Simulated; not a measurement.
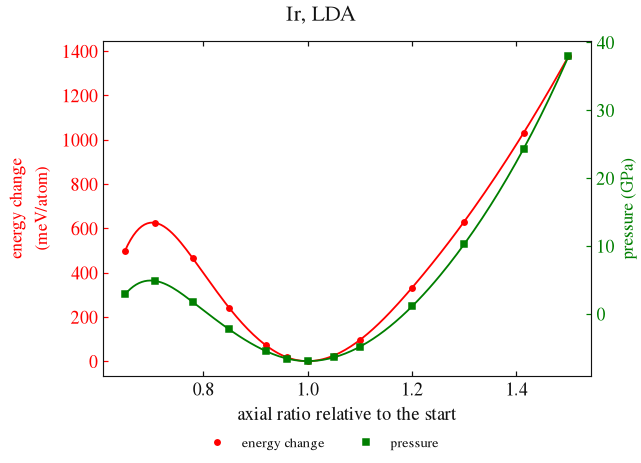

Figure. Energy change and pressure against relative axial ratio for Ir, space group Fm-3m (No. 225).

The energy change is 498 meV/atom at relative axial ratio 0.650 and 1376 meV/atom at 1.500; the lowest computed point is at relative axial ratio 1.000 (0 meV/atom); the curve passes over a maximum at 0.707 (625 meV/atom) and turns down again towards the edge of the range. The pressure goes from 2.8 GPa at relative axial ratio 0.650 to 37.9 GPa at 1.500, not monotonically, with a low of −7.0 GPa at 1.000, and changes sign near 0.81 and 1.18.

Method: deformation of a crystal at fixed volume, lengths along the axis scaled against those across it, fractional coordinates fixed, by plane-wave density functional theory with PAW datasets, free energies less that of the undisturbed cell, pressure positive in compression; scalar-relativistic. Level: LDA, no spin polarisation.

- wave cutoff: 420 eV
- k mesh: 8×8×8
- occupations: Gaussian
- smearing width: 0.15 eV
- k shift: (0, 0, 0) (mesh steps)
- start: as given
- path: tetragonal
- axis direction: (0, 0, 1) (Cartesian unit vector)

Starting cell:
```yaml
crystal:
  lattice:
    - [0.00000, 1.91970, 1.91970]
    - [1.91970, 0.00000, 1.91970]
    - [1.91970, 1.91970, 0.00000]
  atoms:
    - { symbol: Ir, position: [0.00000, 0.00000, 0.00000] }
```

Note: coarse k mesh; reference crystal is not relaxed.

Time and hardware: 13 of the runs behind this (LDA single point) took 0.27 to 0.37 s of wall time each (median 0.36 s), on one thread of AMD EPYC 9R45 (Zen 5). Launch command: `dft run input.yaml --threads 1 --pin off --max-ram 2560MiB --backend cpu --events-out ev --progress --plain --runs-dir out`. The hosts were shared, and the program was a development build.
